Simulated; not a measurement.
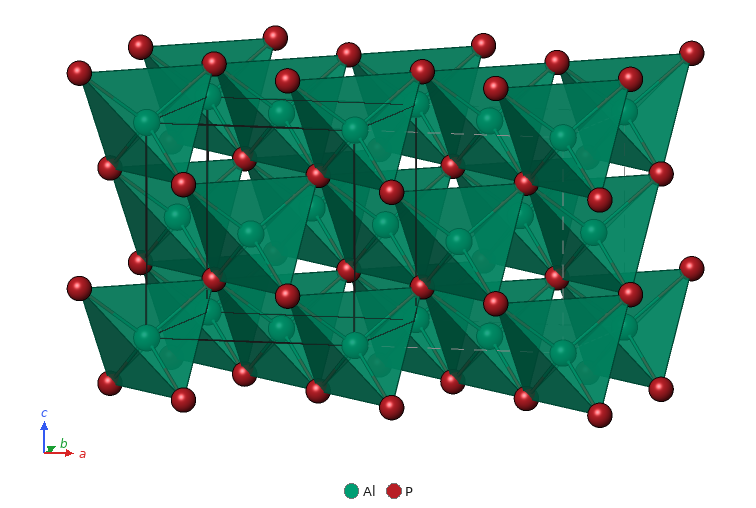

A polyhedral picture of a crystal structure, seen slightly off an axis. The drawing covers 2×1×1 cells, and the solid lines enclose one conventional unit cell. A few atoms beyond the faces are included.

AlP, space group F-43m (No. 216), a = 5.51 Å, b = 5.51 Å, c = 5.51 Å, α = 90.00°, β = 90.00°, γ = 90.00°.

Electronic-structure method: DFT PBE, scalar-relativistic, plane waves, PAW. Parameters: 420 eV cutoff, k-points about 0.24 Å⁻¹ apart, Gaussian smearing of 0.02 eV, no spin polarisation.

**Classify it as metallic or gapped, with the value.**

A semiconductor at this level, with a gap of 1.63 eV on the k-mesh (the true edges may lie between mesh points, so the gap can be somewhat smaller).

It goes back to a structure listed in the Materials Project, with elements exchanged, so it need not be a known form of the compound. What is shown is the relaxed result from the program, DFT PBE, scalar-relativistic, plane waves, PAW.

Cost: the PBE cell relaxation behind this (2 atoms in its input) took 7.3 s of wall time on one thread of Intel Xeon at 2.7 GHz, with a peak memory of 0.32 GiB. The host was shared with other jobs. The program was a development build.
